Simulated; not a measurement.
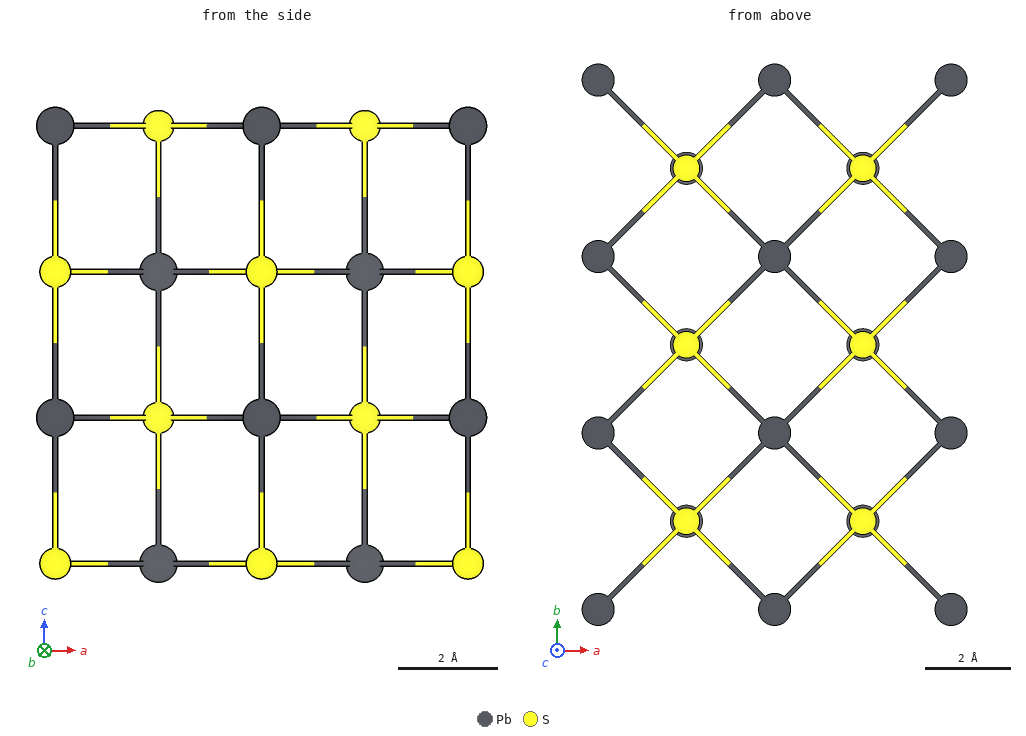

A ball-and-stick picture of a periodic slab, seen from the side and from above. The surface normal points up in side views; the vacuum is left out. 2×3 cells are drawn in the plane, with atoms at the edges repeated.

The cell holds 4 Pb, 4 S.

### Are the two faces alike, and what ends them?

The top face ends in Pb and S, the bottom face in Pb and S. The two faces are alike.

### How far does the slab extend along the normal?

About 9 Å from the lowest to the highest atom.

### Give the sequence of planes from the top.

Four planes: PbS / PbS / PbS / PbS.

Provenance: a structure as deposited in the Crystallography Open Database. The cell was then strained or its atoms displaced on purpose. It was the input of a calculation with the program.

The PBE+D3(BJ) single point behind this (8 atoms in its input) needed 9.1 s of wall time on 2 threads of Intel Xeon at 2.8 GHz (Skylake/Cascade Lake), with a peak memory of 0.77 GiB. The host was shared with other jobs. The program was a development build.
